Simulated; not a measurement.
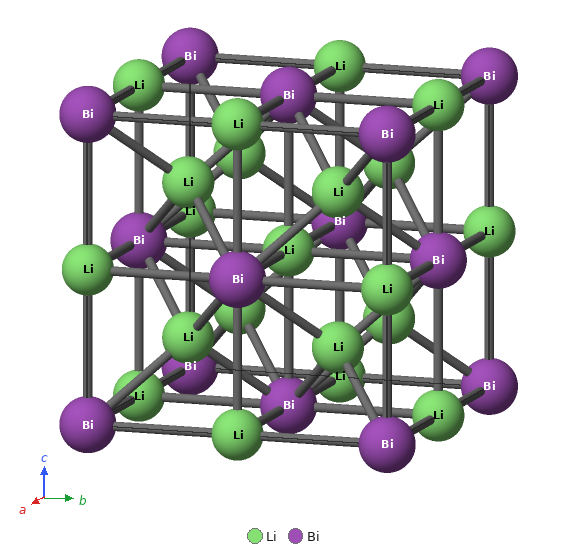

Crystal structure, ball-and-stick style, seen slightly off an axis. The parallelepiped is the conventional unit cell.

Bond cut-offs: Bi–Li up to 3.59 Å (cut-off distances).

The composition is Li₃Bi.

Q: Which prototype does it follow?

A: D0₃ (BiF₃ or Fe₃Al type).

Q: Describe the bonded network.

A: The bonds build a three-dimensional framework.

Its origin is a structure listed in the Materials Project. Earlier steps of the study may have refined or changed the cell and positions. It was set up as input for a calculation with the program.

The PBE dynamics run behind this was stopped at its time limit after 7.6 min of wall time on 4 threads of Arm Neoverse N1. Shared host; development build.
